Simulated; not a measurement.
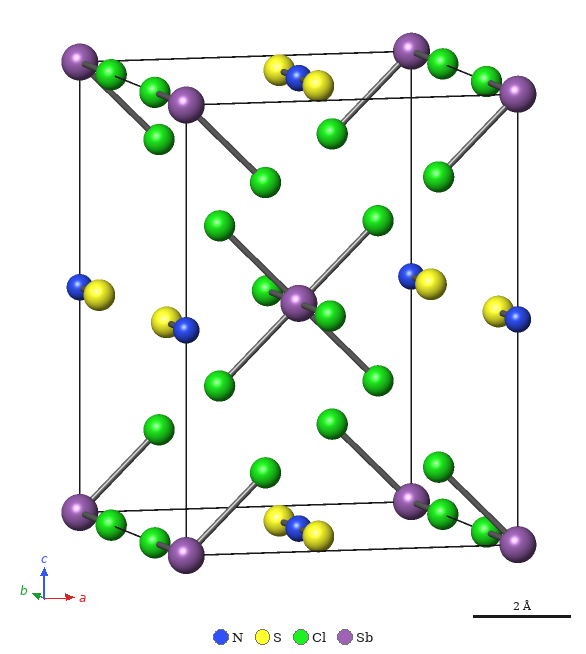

Crystal structure, ball-and-stick style, seen slightly off an axis. One conventional unit cell is framed, with atoms on its boundary repeated. Cell: a = 7.13 Å, b = 8.05 Å, c = 9.38 Å, α = 90.00°, β = 90.00°, γ = 90.00°.

Note that this is a structure as deposited in the Crystallography Open Database, scaled to 102.7 % of the listed volume, and that it hasn't been relaxed. It was run through an electronic-structure code as a DFT input.

> Summary of the structure:

It has the composition SbS₂NCl₆. The lattice is body-centred orthorhombic and the space group Immm (No. 71). There are 20 atoms in the cell: 2 Sb, 4 S, 2 N, 12 Cl. Each N has two S in a linear arrangement at about 1.5 Å. S is surrounded by one N at about 1.5 Å. The Cl atoms are each bonded to one Sb at about 2.4 Å. Sb is linked to six Cl in an octahedral arrangement at about 2.4 Å. The bonds build separate S2N and SbCl6 groups.

All computed values are from DFT, PAW plane waves, PBE. Settings: a basis cut at 420 eV, k-points about 0.24 Å⁻¹ apart, cold smearing of 0.17 eV, no spin polarisation.

> What is the band gap, if any?

A semiconductor at this level, with a gap of 1.76 eV on the k-mesh.

> Give the Bader charge of each element.

Sb +2.25 e; S +1.16 e; N -1.53 e; Cl -0.50 e.

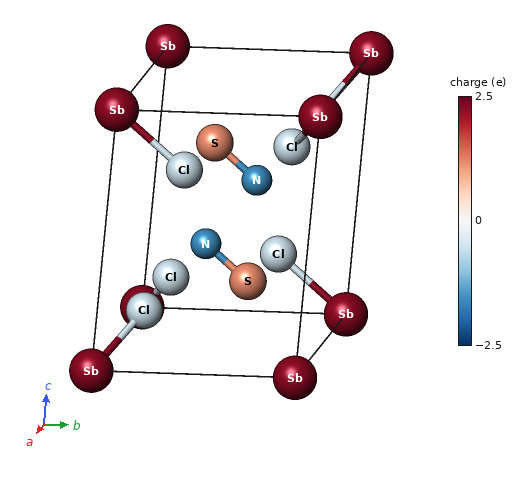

The atoms coloured by those charges. The run's cell of 10 atoms is drawn, so axes and origin can differ from the first picture.

> Can this geometry be taken as optimised?

No. The largest force is 1.79 eV/Å, on S. The pressure is 3.0 GPa, so the cell would expand. The stress isn't hydrostatic: its largest component is 4.9 GPa in size.

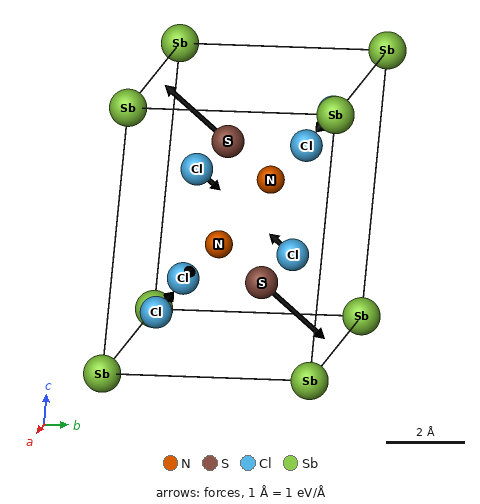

The forces as arrows. The run's cell of 10 atoms is drawn, so axes and origin can differ from the first picture.

Cost: the run behind this (10 atoms in its input) took 2 min of wall time on one thread (processor not recorded). The program was a development build.
